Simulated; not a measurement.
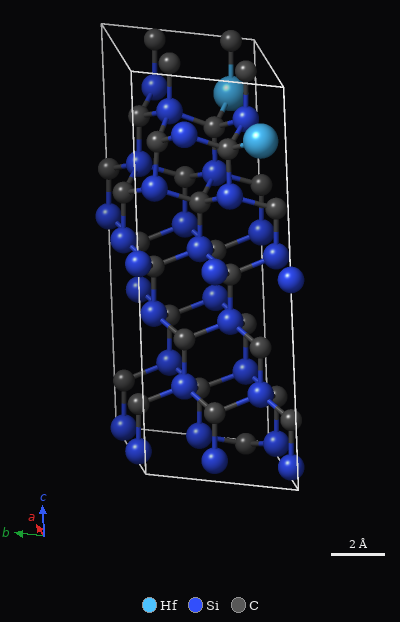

Fig. 1: The input geometry (ball-and-stick view of the cell of the calculation, seen at an oblique angle). Near neighbours in the crystal (not all of them lie inside the picture): Hf has 4 C at 2.06 to 2.10 Å; Si has 4 C at 1.84 to 1.91 Å; C has 4 Si at 1.86 to 1.91 Å; C has 1 Hf at 2.06 to 2.10 Å and 3 Si at 1.84 to 1.86 Å.

# HfSi₂₃C₂₄: single-point calculation (part 1 of 2)

HfSi₂₃C₂₄ (defect cell, 48 atoms in the cell), computed with DFT PBE, scalar-relativistic, plane waves, PAW, spin-polarised.

The structure derives from an entry of the Crystallography Open Database.

**What the program printed**
```
Warning: checkpoint.read: spin seed differs: saved e5b1bc24a072…, current 083a080d8c0e…; the loaded state replaces the seed-built initial guess (but the starting_ns of a DFT+U solve that opens without the state's occupation matrices), so the run may converge into the producing seed's basin, or, where the symmetry group that follows from this deck's starting moments and starting_ns does not hold the saved magnetisation, lose that magnetisation at its first build. Where atoms have moved since the state was saved, this difference can also decide whether moments are moved with them. A self-consistent run of this deck without the state starts from its starting moments and, under a DFT+U term, its starting_ns
scf.n_extra_bands = 18 over 107 filled bands (N_el = 214.0): the run solves 125 bands
Engine: dft, aarch64-unknown-linux-gnu
Pseudopotentials: kind: paw
Pseudopotential: Hf, paw, valence charge 26, recommended cutoff 420 eV (normal), Hf.paw
Pseudopotential: Si, paw, valence charge 4, recommended cutoff 420 eV (normal), Si.paw
Pseudopotential: C, paw, valence charge 4, recommended cutoff 420 eV (normal), C.paw
Functional definition: PBE
  parameter kappa = 0.804
  parameter beta = 0.06672455060314922
  exchange = pbe_x(kappa = kappa, mu = beta*pi^2/3)
  correlation = pbe_c(beta = beta)
Crystal: 48 atoms, lattice volume = 496.605 Å³
Basis set: ecut = 420 eV, 9737 PW (Γ), exchange–correlation on 90×90×216 points (8 copies of the dense FFT grid, shifted against one another)
Bands: 125, of which v1, the nominal top of the filled ones, is band 107 counted from 1 (106 counted from 0)
Symmetry: 1 space group operations
Space group: P1 (ITA 1), of the structure as read, at distance tolerance 7.9e-5 Å
k-points: 8
Non-local potential: Hf, projectors of the file, l = 0: 3, l = 1: 2, l = 2: 2, l = 3: 3
Non-local potential: Si, projectors of the file, l = 0: 2, l = 1: 2, l = 2: 2
Non-local potential: C, projectors of the file, l = 0: 2, l = 1: 2, l = 2: 1
PAW form: soft (Blöchl's): semilocal exchange-correlation on the pseudo side does not see the compensation charge
PAW one-centre angular grid: Hf, 590 points (default); XC on 64 Gauss nodes
PAW one-centre angular grid: Si, 110 points (default); XC on 64 Gauss nodes
PAW one-centre angular grid: C, 110 points (default); XC on 64 Gauss nodes
Initial density: read from a saved state, or passed on in memory by an earlier SCF of this step, an earlier step, the calling program or the single point that the run made first
Stability of the state it starts from, as read at its close in the collinear treatment: not read negative (Ritz values of 1 − χ₀K, real part plus size of imaginary part, from 0.97 to 1.2, by its mixing steps under no symmetry); its run was given moments
Initial wavefunctions: pseudopotential atomic-orbital guess
Functional: x = pbe(κ = 0.804, μ = 0.2195149727645171), c = pbe(β = 0.06672455060314922)
iter 1 solved again at ethr=1.26e-7 eV; its pass at ethr=3.10e-3 eV (dr2=2.70e-4 eV) is discarded
SCF iter   1: F=—  HF=-36373.735566 eV  |F-HF|=—  |Δ(HF+E_count)|=         —  Δρ=1.17e-6 (↑1.17e-6 ↓1.17e-6)  dr2=3.61e-8  dr2_m=1.00e-12  M=0.000 μB ∫|m|=0.000 μB  β_m=0.30  ethr=1.26e-7  ⟨swp⟩=3.9  Hψ=15716  notcnv=0
eigensolver tolerance schedule: the retry pair's looser diagonalisation over-reported the residual by 7490.52 of it (diagonalisation noise at 0.44 of the residual, at the tolerance the schedule requests for it); recorded, not acted on — ethr = c·dr2/N_el stays at c = 1.0e-1
preconditioner: auto → Resta (q_TF=auto, 2.371 Å⁻¹)  ε∞=6.7  [insulator: Δε(μ)=1.987 eV  Ē_g=10.053 eV  σ=0.050 eV  W_gap=1.00  n_scr=108 (ndim 8)  ℏωp=23.9 eV  f_vac=0.000  D(μ)=0.00/eV (n_scr^D=0)  ε∞_Penn≈6.7]
spin=Collinear: Resta preconditioning applied to the charge; magnetization (m = ρ↑ − ρ↓) channel mixes plain (no charge-response kernel on spin).
SCF iter   2: F=—  HF=-36373.735863 eV  |F-HF|=—  |Δ(HF+E_count)|=   2.97e-4  Δρ=8.60e-7 (↑8.60e-7 ↓8.58e-7)  dr2=2.15e-8  dr2_m=5.82e-13  M=0.000 μB ∫|m|=0.000 μB  β_m=0.65  ethr=1.69e-11  ⟨swp⟩=9.5  Hψ=8447  notcnv=0
SCF iter   3: F=-36373.735863 eV  HF=-36373.735863 eV  |F-HF|=2.27e-9  |Δ(HF+E_count)|=   8.23e-9  Δρ=3.07e-7 (↑3.06e-7 ↓3.07e-7)  dr2=2.72e-9  dr2_m=3.70e-14  M=0.000 μB ∫|m|=0.000 μB  ethr=1.00e-11  ⟨swp⟩=2.0  Hψ=5724  notcnv=0
SCF 1 converged in 3 iterations: F = -36373.735863 eV  dr2 = 2.72e-9
  greatest PAW one-centre occupation: 0.999 electrons in one spin orbital (limit 2), on the Hf atom at site 0 (counted from 0), in its partial waves of l = 0
NSCF: frozen V_eff on 2 k-points
SCF converged after 3 iterations
Magnetization: 0.0000 μB (107.0000 up, 107.0000 down)
Absolute magnetization: 0.0000 μB (∫|ρ↑−ρ↓|, with the PAW one-centre terms)
Spin contamination: 0.0000 ħ² per cell (⟨S²⟩ above its minimum at these occupations)
Per-site moments (μB) at R_I (Å): [(-1.045201569221397e-8, 0.850816977098518), (3.043641430808365e-9, 0.7652278162508808), (1.116411674416706e-9, 0.7650178976572218), (-1.5119632391645817e-9, 0.7649654936093415), (-1.8330081833662738e-9, 0.7749331033379881), (9.570054822189612e-11, 0.7745051682371132), (1.2096024584062128e-10, 0.7741458630401616), (-2.860069485434243e-9, 0.7741301815348965), (1.129307168589023e-9, 0.7765054572259364), (-1.1978869395759937e-9, 0.7655486807429656), (-1.383011364892434e-9, 0.7757863004447944), (-7.109207995675036e-10, 0.7757831603687687), (-3.787418899476699e-9, 0.7610370923012054), (-1.9511614707761827e-9, 0.7796900184036282), (-4.3230863835353056e-10, 0.7609734363892899), (-2.1263667774456167e-9, 0.7609802675843722), (-1.5115744540187893e-9, 0.7765240207797197), (-8.069949644263346e-10, 0.7672713908899359), (1.489937170330524e-9, 0.7673875803970772), (2.0218108424078037e-9, 0.7673677639791775), (-1.7369754423044637e-9, 0.7788596231552267), (-1.713284233008649e-11, 0.770855221013623), (-1.6392126115682158e-9, 0.7711279033020012), (-9.526455027741936e-10, 0.7711089658610087), (-1.3227644569241828e-9, 0.7767717432587059), (7.043948345471756e-9, 0.7655486807429656), (4.4452666511863044e-9, 0.7765319524598459), (5.669188271449629e-10, 0.7765240207797197), (4.493242794586331e-9, 0.7711089658610087), (-1.4488908386151075e-9, 0.7796947814589098), (1.5271553880791525e-9, 0.770855221013623), (2.2629832731035807e-9, 0.7708670535671669), (4.478470314364175e-9, 0.7609734363892899), (1.1043490066795341e-8, 0.7800471468039084), (1.0587232879844898e-8, 0.779737884123238), (9.439727486062837e-9, 0.7796900184036282), (1.2250664670089639e-9, 0.7757424374435077), (-1.2232716393962464e-9, 0.7745051682371132), (1.976825510983366e-9, 0.7743359742152919), (2.296276137177916e-9, 0.7742897198727363), (-7.040093619198136e-10, 0.7769436412946612), (-3.0462446298189576e-9, 0.7649654936093415), (-4.480482584450449e-9, 0.7652140116792302), (-7.214470939577332e-9, 0.7652097320817678), (-2.025865350240766e-9, 0.7768246755025034), (-7.577521084657055e-10, 0.7718810116000567), (-3.3389773522476394e-10, 0.7737194741595281), (7.517335971125333e-10, 0.7736873442266186)]
Free energy (F): -36373.735863 eV
Harris-Foulkes:  -36373.735863 eV  (|F-HF|=2.27e-9)
Internal energy: -36373.735863 eV  (E = F + TS)
E sigma→0 (E₀):  -36373.735863 eV
Fermi energy:    11.093876 eV
--- Per-component energies (eV) ---
  E_band       = 610.893905
  E_kinetic    = 3669.806420
  E_local      = -11975.933738  (includes V_loc(G=0)·N_el)
  E_nonlocal   = -20.927367
  E_hartree    = 5299.237665
  E_xc         = -2784.360914
  E_vxc        = -2853.935948  (∫ρ·V_xc dr)
  E_paw        = -21110.609864  (= ΣΔE_a)
  E_vpaw       = 1193.405294  (= ΣTr[D̂ρ^β])
  E_aug_tail   = 0.000303  (compensation charges beyond the density's cutoff)
  E_ewald      = -9450.948368
  E_smearing   = -0.000000  (= −TS)
  E_closure    = -0.000000  (closes the sum)
  Σ components = -36373.735863   (vs F -36373.735863, Δ=0.00e0)
--- Forces (eV/Å), atoms counted from 1 ---
  atom   1  Hf     0.00143321    -0.00166339    -0.01280158
  atom   2  Si     0.00069295    -0.00102416    -0.00555163
  atom   3  Si    -0.00174284     0.00162611    -0.00257374
  atom   4  Si    -0.00019429     0.00080454    -0.00799551
  atom   5  Si    -0.00138514     0.00123796     0.00399952
  atom   6  Si     0.00114583     0.00355544    -0.00044016
  atom   7  Si     0.00197846    -0.00056575     0.00243898
  atom   8  Si    -0.00225453    -0.00182942     0.00039624
  atom   9  Si     0.00150634    -0.00178137     0.00823349
  atom  10  Si    -0.00075417    -0.00172188    -0.00733526
  atom  11  Si     0.00198060     0.00128364     0.00592620
  atom  12  Si    -0.00198088     0.00325126     0.00728987
  atom  13  Si    -0.00214965     0.00102563     0.00005484
  atom  14  Si     0.00340475    -0.00124662    -0.00390882
  atom  15  Si    -0.00171890     0.00078314    -0.00187656
  atom  16  Si     0.00208410    -0.00282451     0.00115857
  atom  17  Si    -0.00091996     0.00157547     0.00583386
  atom  18  Si     0.00180645    -0.01158181     0.00559199
  atom  19  Si    -0.01077917     0.00353480     0.00573846
  atom  20  Si     0.01102629     0.00355882     0.00508556
  atom  21  Si    -0.00052307    -0.00258785    -0.00305071
  atom  22  Si     0.00037664    -0.00258065     0.00160364
  atom  23  Si     0.00033275     0.00217210     0.00233402
  atom  24  Si     0.00032428     0.00229186     0.00348034
  atom  25  C     -0.00043978     0.00140383     0.00216948
  atom  26  C      0.00032737     0.00165850     0.01142684
  atom  27  C     -0.00054338    -0.00011694     0.00232024
  atom  28  C      0.00016258     0.00074447     0.00357198
  atom  29  C     -0.00032510    -0.00314423    -0.00015330
  atom  30  C     -0.00154841     0.00046120    -0.00181006
  atom  31  C      0.00294158     0.00142513     0.00176514
  atom  32  C     -0.00347299     0.00166495     0.00018231
  atom  33  C      0.00014130     0.00181240    -0.00214607
  atom  34  C     -0.00061915    -0.00008867    -0.00080164
  atom  35  C      0.00093290     0.00001163    -0.00271273
  atom  36  C     -0.00012302    -0.00057175    -0.00020518
  atom  37  C     -0.00029571    -0.00008930    -0.00617298
  atom  38  C      0.00029353    -0.00004955     0.00279475
  atom  39  C     -0.00052218     0.00016800    -0.00067777
  atom  40  C      0.00028738    -0.00007408     0.00110528
  atom  41  C     -0.00113950     0.00032320    -0.00545127
  atom  42  C      0.00216412    -0.00635205    -0.00474236
  atom  43  C     -0.00498741     0.00336885    -0.00445803
  atom  44  C      0.00202008     0.00289348    -0.00466702
  atom  45  C      0.00009897    -0.00008967    -0.00413359
  atom  46  C      0.00067947    -0.00083084     0.00382043
  atom  47  C      0.00001195    -0.00063106    -0.00392525
  atom  48  C      0.00026203    -0.00120364    -0.00071973
  max |Σ_I F_I| component: 1.28e-5 eV/Å
--- Band table (eV; the first three rows and the last of 16) ---
  k-point 0 ↑: bands = ["-50.0594", "-19.0285", "-19.0273", "-18.9655", "-5.2934", "-4.8062", "-4.6370", "-3.2257", "-3.1746", "-1.8645", "-1.8256", "-1.8055", "-1.7639", "-1.7492", "-1.7180", "-1.6356", "-1.4319", "-1.3005", "-1.2503", "-1.1533", "-1.0869", "-0.8618", "-0.7180", "-0.5326", "-0.4762", "-0.4443", "-0.4397", "-0.3471", "0.0037", "0.0257", "0.0263", "0.0316", "0.0732", "0.0733", "0.0977", "1.6210", "1.6743", "1.7064", "1.8104", "1.8979", "1.9029", "2.0691", "2.3335", "2.4755", "2.6067", "2.6905", "2.7335", "2.8824", "2.9813", "3.1056", "3.1210", "3.1714", "3.4016", "3.7767", "4.0490", "5.4701", "5.5499", "5.7580", "5.8996", "5.9162", "5.9741", "6.3497", "6.5822", "6.6687", "6.6743", "6.9195", "6.9319", "6.9669", "6.9692", "7.0886", "7.1914", "7.2511", "7.2615", "7.5108", "7.5223", "7.5909", "7.6902", "7.7481", "7.7528", "7.8981", "8.0792", "8.2138", "8.2251", "8.3092", "8.4219", "8.4779", "8.5171", "8.5365", "8.7497", "8.7782", "8.8526", "8.8700", "8.9938", "9.0662", "9.0757", "9.0826", "9.1399", "9.1531", "9.3898", "9.4127", "9.6068", "9.6145", "9.8876", "9.8879", "10.0337", "10.0934", "10.1001", "12.0876", "12.1851", "12.2062", "12.2827", "12.2971", "12.3774", "13.1024", "13.1674", "13.3736", "13.5290", "13.5988", "13.7587", "13.7677", "14.0519", "14.5329", "14.7510", "14.8633", "14.9455"]
```

Cost: the run behind this (48 atoms in its input, 3 SCF iterations) took 3.5 min of wall time on 4 threads of Arm Neoverse N1, with a peak memory of 2.5 GiB. Launch command: `dft run input.yaml --threads 4 --pin off --max-ram 10240MiB --backend cpu --events-out ev --progress --plain --runs-dir out`. The host was shared, so the time is rough. The program was a development build.
